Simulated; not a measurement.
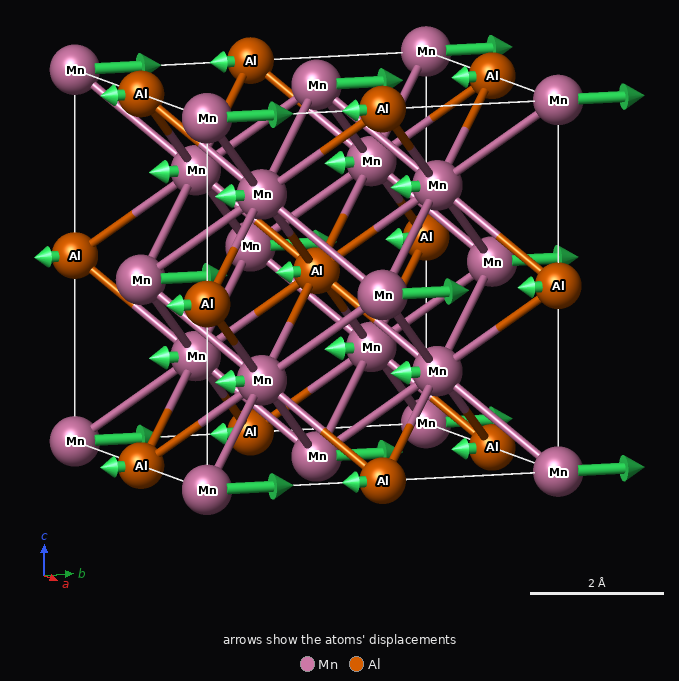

Phonons of crystalline Mn$_{3}$Al, space group Fm-3m (No. 225), at the zone centre. The optical levels lie at 152 (×3), 273 (×3), 380 (×3) cm⁻¹. One mode is drawn. Displacements are drawn as green arrows; their common scale and sign are arbitrary. A ball-and-stick model of the conventional cell (4 times the calculation's cell), seen slightly off an axis. Lengths and directions refer to the drawn axes.

The calculation used DFT PBEsol, scalar-relativistic, plane waves, PAW. Settings: plane-wave cutoff 420 eV; k-point mesh 14 × 14 × 14; occupations gaussian; smearing width 0.15 eV; collinear spin.

Which of these frequencies is the drawn mode's?

The level at 152 cm⁻¹. This is the T₁u mode (triply degenerate; one member of the set is drawn), the lowest optical level, infrared-active by symmetry. The Mn (4a) sublattice moves against the Mn (8c) and Al sublattices, along b; the kinetic energy is shared as Mn 96 %, Al 4 %. In this calculation the crystal has no gap, so free carriers would screen its infrared response.

Timing: the PBEsol phonon run behind this took 3.5 min (wall time) on 2 threads of Arm Neoverse V1, with a peak memory of 1.3 GiB. Command: `dft run input.yaml --threads 2 --pin off --max-ram 5120MiB --backend cpu --events-out ev --progress --plain --runs-dir out`. The host was shared with other jobs. The program was a development build.
